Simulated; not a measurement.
# Single-point calculation, with input and output: Cu (part 2 of 2)

The same run, continued: Cu (slab, 17 atoms in the cell); DFT PBEsol, scalar-relativistic, plane waves, PAW, no spin polarisation; cutoff 420 eV, 15×15×1 k-mesh, Gaussian smearing of 0.1 eV. The structure derives from a Materials Project entry. It belongs to a series of runs on one base structure; here: repeats removed: -2.

Geometry of the input (Å; fractional positions):
```
2.5198  0.0000  0.0000
-1.2599  2.1822  0.0000
0.0000  0.0000  47.9410
Cu 0.3333  0.6667  0.1564
Cu 0.0000  0.0000  0.1994
Cu 0.6667  0.3333  0.2423
Cu 0.0000  0.0000  0.2853
Cu 0.3333  0.6667  0.3282
Cu 0.0000  0.0000  0.3712
Cu 0.6667  0.3333  0.4141
Cu 0.0000  0.0000  0.4571
Cu 0.3333  0.6667  0.5000
Cu 0.0000  0.0000  0.5429
Cu 0.6667  0.3333  0.5859
Cu 0.0000  0.0000  0.6288
Cu 0.3333  0.6667  0.6718
Cu 0.0000  0.0000  0.7147
Cu 0.6667  0.3333  0.7577
Cu 0.0000  0.0000  0.8006
Cu 0.3333  0.6667  0.8436
```

**Output, continued**
```
  k-point 0: bands = ["-100.9302", "-100.9299", "-100.9268", "-100.9265", "-100.9222", "-100.9180", "-100.9175", "-100.9165", "-100.9154", "-100.9143", "-100.9107", "-100.9079", "-100.9079", "-100.8566", "-100.8566", "-100.5399", "-100.5399", "-58.4993", "-58.4952", "-58.4853", "-58.4765", "-58.4641", "-58.4533", "-58.4396", "-58.4263", "-58.4118", "-58.4048", "-58.4048", "-58.4045", "-58.4045", "-58.4009", "-58.4008", "-58.4008", "-58.4005", "-58.4005", "-58.3968", "-58.3968", "-58.3919", "-58.3919", "-58.3918",
      "-58.3918", "-58.3894", "-58.3887", "-58.3887", "-58.3878", "-58.3878", "-58.3858", "-58.3858", "-58.3826", "-58.3826", "-58.3825", "-58.3796", "-58.3796", "-58.3796", "-58.3796", "-58.3746", "-58.3615", "-58.3615", "-58.3281", "-58.3281", "-58.3281", "-58.3281", "-58.0424", "-58.0424", "-58.0424", "-58.0424", "-58.0074", "-58.0074", "1.6899", "1.7880", "1.9488", "2.1644", "2.4387", "2.7645", "3.1377", "3.5496", "3.9862", "4.4436", "4.8847", "5.2856",
      "5.6109", "5.8417", "5.9886", "6.0667", "6.0841", "8.0285", "8.0410", "8.0800", "8.0946", "8.1587", "8.1628", "8.2262", "8.2420", "8.2645", "8.2645", "8.2808", "8.2808", "8.2820", "8.2881", "8.2881", "8.2934", "8.3045", "8.3045", "8.3075", "8.3075", "8.3229", "8.3229", "8.3573", "8.3573", "8.3657", "8.3657", "8.3886", "8.4111", "8.4111", "8.4203", "8.4203", "8.4391", "8.4391", "8.4458", "8.4458",
      "8.4723", "8.4723", "8.4983", "8.4983", "8.5063", "8.5063", "8.5064", "8.7278", "8.7418", "8.7418", "8.7418", "8.7418", "9.0411", "9.0411", "9.0724", "9.0724", "9.0900", "9.1163", "9.1163", "9.1608", "9.1608", "9.2051", "9.2051", "9.2424", "9.2424", "9.2713", "9.2713", "9.4404", "9.4404", "9.4460", "9.4460", "9.5011", "9.5011", "9.5407", "9.5585", "9.5585", "9.6188", "9.6188", "9.6767", "9.6767",
      "9.7221", "9.7221", "9.7555", "9.7555", "9.8699", "9.8699", "9.8699", "9.8699", "9.9872", "10.8254", "10.8374", "15.5472", "15.9139", "16.0581", "16.5542", "16.8955", "17.6986", "17.9319", "19.0946", "19.2285", "20.7069", "20.7267", "22.3525", "22.5249", "24.1893", "24.4036", "26.2491", "26.3129", "28.2837", "28.4680", "30.4194", "30.6444", "32.6168", "32.7498"]
  k-point 1: bands = ["-100.9295", "-100.9293", "-100.9262", "-100.9259", "-100.9216", "-100.9175", "-100.9170", "-100.9160", "-100.9150", "-100.9139", "-100.9104", "-100.9075", "-100.9075", "-100.8561", "-100.8561", "-100.5394", "-100.5394", "-58.4976", "-58.4936", "-58.4840", "-58.4755", "-58.4635", "-58.4531", "-58.4399", "-58.4274", "-58.4140", "-58.4088", "-58.4084", "-58.4061", "-58.4058", "-58.4051", "-58.4038", "-58.4032", "-58.4020", "-58.4017", "-58.4001", "-58.3980", "-58.3960", "-58.3950", "-58.3937",
      "-58.3930", "-58.3930", "-58.3909", "-58.3899", "-58.3897", "-58.3887", "-58.3880", "-58.3868", "-58.3867", "-58.3849", "-58.3834", "-58.3829", "-58.3804", "-58.3804", "-58.3802", "-58.3749", "-58.3616", "-58.3616", "-58.3322", "-58.3322", "-58.3292", "-58.3292", "-58.0466", "-58.0466", "-58.0435", "-58.0435", "-58.0070", "-58.0070", "1.8384", "1.9359", "2.0959", "2.3102", "2.5828", "2.9065", "3.2773", "3.6862", "4.1194", "4.5727", "5.0093", "5.4048",
      "5.7239", "5.9479", "6.0885", "6.1637", "6.1778", "7.9546", "7.9948", "8.0145", "8.0427", "8.0906", "8.0987", "8.1513", "8.1651", "8.2083", "8.2088", "8.2311", "8.2398", "8.2638", "8.2664", "8.3000", "8.3036", "8.3153", "8.3283", "8.3338", "8.3340", "8.3458", "8.3482", "8.3596", "8.3708", "8.3728", "8.3927", "8.3957", "8.4038", "8.4117", "8.4149", "8.4470", "8.4540", "8.4679", "8.4823", "8.4833",
      "8.4835", "8.4977", "8.5176", "8.5206", "8.5319", "8.5458", "8.5551", "8.5919", "8.6898", "8.7186", "8.7847", "8.7848", "8.8037", "8.9532", "8.9564", "9.0003", "9.0396", "9.0674", "9.0875", "9.0920", "9.1446", "9.1455", "9.1656", "9.1967", "9.2097", "9.2426", "9.2738", "9.2812", "9.3373", "9.4334", "9.4418", "9.4607", "9.4824", "9.5027", "9.5638", "9.5766", "9.6255", "9.6415", "9.6736", "9.6837",
      "9.7289", "9.7371", "9.7622", "9.8702", "9.8709", "9.8709", "10.0701", "10.3548", "10.7096", "11.2472", "11.2742", "15.5970", "15.9979", "16.1811", "16.6676", "16.9996", "17.8221", "18.0384", "19.2205", "19.3408", "20.8251", "20.8515", "22.4761", "22.6464", "24.3164", "24.5227", "26.3750", "26.4328", "28.4055", "28.5859", "30.5295", "30.7342", "30.8460", "30.9268"]
  k-point 2: bands = ["-100.9278", "-100.9276", "-100.9246", "-100.9244", "-100.9200", "-100.9161", "-100.9155", "-100.9146", "-100.9138", "-100.9129", "-100.9094", "-100.9064", "-100.9064", "-100.8548", "-100.8548", "-100.5380", "-100.5380", "-58.4926", "-58.4892", "-58.4804", "-58.4729", "-58.4622", "-58.4532", "-58.4415", "-58.4324", "-58.4231", "-58.4198", "-58.4190", "-58.4166", "-58.4134", "-58.4126", "-58.4097", "-58.4093", "-58.4089", "-58.4067", "-58.4054", "-58.4050", "-58.4038", "-58.4035", "-58.4012",
      "-58.4005", "-58.3970", "-58.3963", "-58.3962", "-58.3962", "-58.3953", "-58.3926", "-58.3914", "-58.3910", "-58.3893", "-58.3857", "-58.3849", "-58.3830", "-58.3830", "-58.3814", "-58.3765", "-58.3625", "-58.3625", "-58.3434", "-58.3434", "-58.3321", "-58.3321", "-58.0585", "-58.0585", "-58.0465", "-58.0465", "-58.0057", "-58.0057", "2.2773", "2.3730", "2.5299", "2.7398", "3.0067", "3.3231", "3.6850", "4.0832", "4.5039", "4.9425", "5.3624", "5.7395",
      "6.0384", "6.2410", "6.3618", "6.4323", "6.4379", "7.7893", "7.8126", "7.8584", "7.8970", "7.9232", "7.9402", "7.9752", "7.9942", "8.0395", "8.0433", "8.0742", "8.1186", "8.1328", "8.1530", "8.1837", "8.2003", "8.2249", "8.2646", "8.3079", "8.3301", "8.3818", "8.4109", "8.4274", "8.4380", "8.4450", "8.4469", "8.4507", "8.4655", "8.4702", "8.4856", "8.4926", "8.5001", "8.5015", "8.5132", "8.5369",
      "8.5371", "8.5416", "8.5804", "8.5835", "8.5900", "8.6008", "8.6190", "8.6388", "8.6506", "8.6793", "8.6927", "8.6946", "8.6956", "8.8730", "8.8808", "8.9317", "8.9374", "8.9728", "8.9979", "9.0427", "9.0634", "9.1209", "9.1264", "9.1869", "9.1964", "9.2424", "9.2537", "9.2938", "9.3015", "9.3669", "9.4195", "9.4358", "9.4574", "9.5065", "9.5744", "9.6055", "9.6394", "9.6992", "9.7108", "9.7455",
      "9.7796", "9.8738", "9.8739", "9.8743", "10.0836", "10.3526", "10.6995", "11.1253", "11.6023", "12.0931", "12.1770", "15.7552", "16.2477", "16.5498", "17.0243", "17.3225", "18.1982", "18.3646", "19.5992", "19.6820", "21.1809", "21.2245", "22.8445", "23.0075", "24.6917", "24.8712", "26.7315", "26.7636", "27.5644", "27.6524", "27.7613", "27.9597", "28.2058", "28.4962"]
  k-point 26: bands = ["-100.9130", "-100.9130", "-100.9115", "-100.9115", "-100.9066", "-100.9066", "-100.9048", "-100.9046", "-100.9046", "-100.9014", "-100.9014", "-100.8991", "-100.8991", "-100.8441", "-100.8441", "-100.5271", "-100.5271", "-58.4867", "-58.4848", "-58.4813", "-58.4800", "-58.4799", "-58.4788", "-58.4786", "-58.4759", "-58.4747", "-58.4718", "-58.4701", "-58.4690", "-58.4687", "-58.4656", "-58.4650", "-58.4645", "-58.4638", "-58.4623", "-58.4590", "-58.4577", "-58.4537", "-58.4522", "-58.4516",
      "-58.4487", "-58.4483", "-58.4481", "-58.4222", "-58.4187", "-58.4187", "-58.4176", "-58.4125", "-58.4118", "-58.4114", "-58.4109", "-58.4109", "-58.4070", "-58.4043", "-58.4037", "-58.4034", "-58.3967", "-58.3967", "-58.3843", "-58.3843", "-58.3650", "-58.3650", "-58.1109", "-58.1109", "-58.1101", "-58.1101", "-57.9961", "-57.9961", "7.1718", "7.1725", "7.1809", "7.1885", "7.1890", "7.1999", "7.2134", "7.2167", "7.2284", "7.2346", "7.2559", "7.2602",
      "7.2742", "7.2818", "7.2924", "7.2973", "7.3032", "7.3149", "7.3166", "7.3206", "7.3764", "7.3766", "7.4375", "7.4397", "7.4408", "7.4421", "7.4442", "7.4574", "7.4574", "7.5152", "7.5152", "7.7132", "7.7132", "7.9915", "8.0132", "8.0411", "8.0427", "8.0431", "8.0461", "8.0464", "8.0502", "8.0647", "8.0648", "8.0754", "8.1034", "8.1259", "8.2343", "8.2343", "8.6605", "8.6605", "8.7199", "8.7199",
      "8.8560", "8.8588", "8.8591", "8.8607", "8.8635", "8.8777", "8.8778", "9.2083", "9.2087", "9.2398", "9.2421", "9.2809", "9.2837", "9.3071", "9.3350", "9.3414", "9.5955", "9.6147", "9.6426", "9.6676", "9.6689", "9.6722", "9.6989", "9.7003", "9.7089", "9.7201", "9.7400", "9.7429", "9.7559", "9.7799", "9.7799", "9.8015", "9.8023", "14.6974", "14.6987", "14.7475", "14.7488", "14.8085", "14.8142", "14.8417",
      "14.9413", "14.9874", "15.0631", "15.1591", "15.2719", "15.2760", "15.2765", "15.3954", "15.4949", "15.7157", "15.7494", "15.8648", "15.9483", "16.0392", "16.1153", "16.1155", "16.1458", "16.1796", "17.6848", "17.7748", "17.7898", "17.9874", "18.0691", "18.2814", "18.4040", "18.6041", "18.6729", "18.6793", "18.9629", "19.3932", "19.8701", "19.8880", "19.9281", "20.5481"]
```

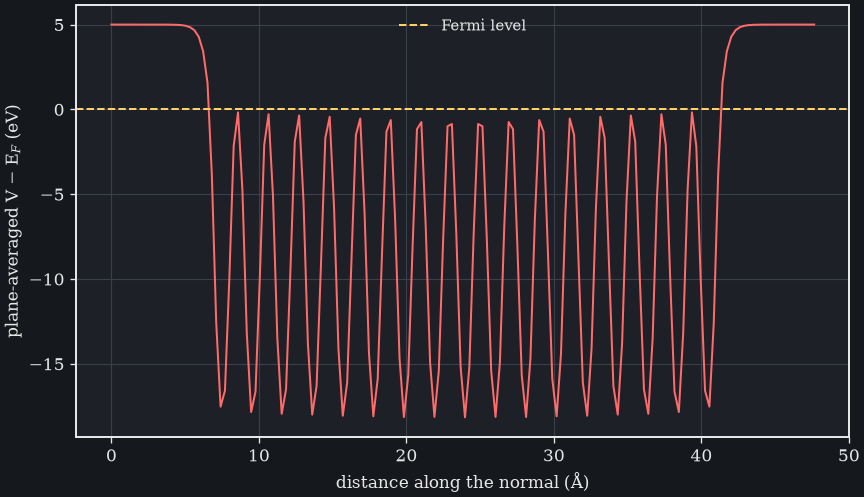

Fig. 1: Plane average of the electrostatic potential energy of an electron across the cell, from the Fermi level. The vacuum level lies 5.00 eV above the Fermi level.

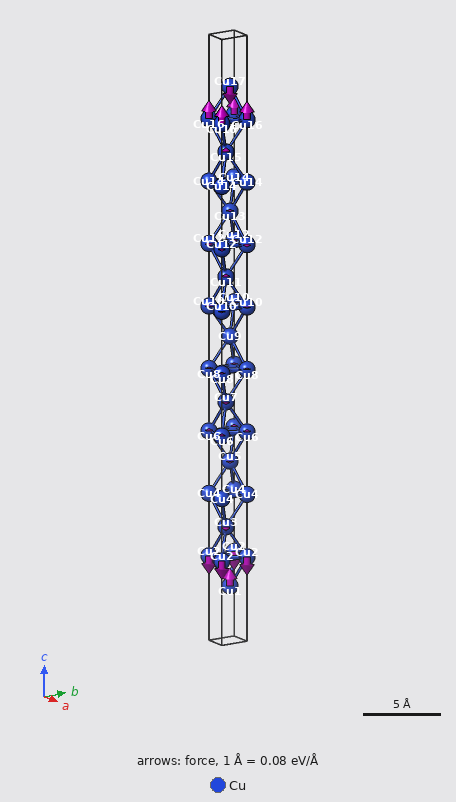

Fig. 2: Forces on the atoms as pink arrows (ball-and-stick view of the cell of the calculation, with the vacuum cut short, seen slightly off an axis; atoms are numbered from 1 in the order of the input); the smallest are left out. The largest act on Cu1, Cu2, Cu16, Cu17 (0.10 eV/Å). The geometry is not a stationary point of this energy.

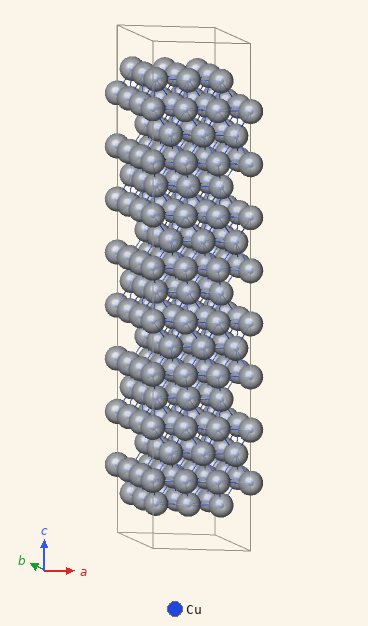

Fig. 3: Isosurface of the valence electron density at 0.5 e/Å³ (grey), seen slightly off an axis. Sticks mark near contacts. At this value the density breaks into separate islands; it holds about 90 % of the electrons treated as valence (semicore included). It is pinched off along the Cu–Cu (2.52 Å) contacts. On the grid the lowest density along these lines, outside the cores, is 0.29 e/Å³ (Cu–Cu, 2.52 Å). The fields are those of the smooth PAW valence density.

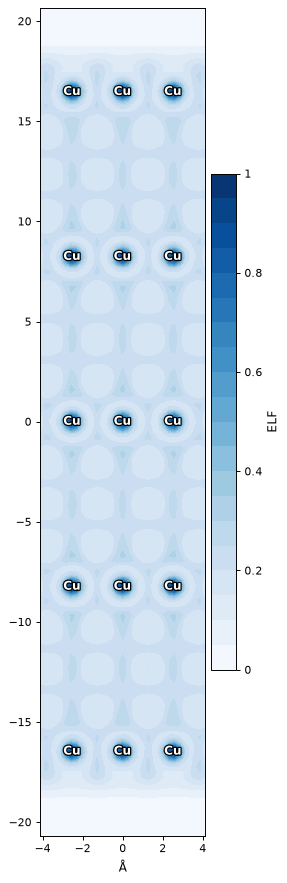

Fig. 4: ELF on the (100) plane of the calculation cell, a cut from vacuum to vacuum. The section cuts through Cu sites. Cu–Cu (2.52 Å): the ELF is about 0.25 at the midpoint; no localised pair between them. The strong features right at Cu lie inside the PAW spheres (semicore, d or f shells) and say nothing about bonding.

**Results in brief**

- outcome: converged
- electrons treated: 323
- free energy: −112007.9836 eV
- work function, top face: 5.00 eV
- work function, bottom face: 5.00 eV
- Fermi energy: 11.478 eV
- gap on the k-point mesh: none (metallic)
- work function (upper face): 5.00 eV
- largest force (length of the vector): 0.101 eV/Å
- wall time: 3.8 min (CPU time 7.5 min)
- peak memory: 1.5 GiB

**Notes**

Warnings of the run: the exchange-correlation potential is rough where the density is thin.

Hardware used: 2 threads of Intel Xeon at 2.5 GHz (Skylake/Cascade Lake). The host was shared with other jobs. The program was a development build.
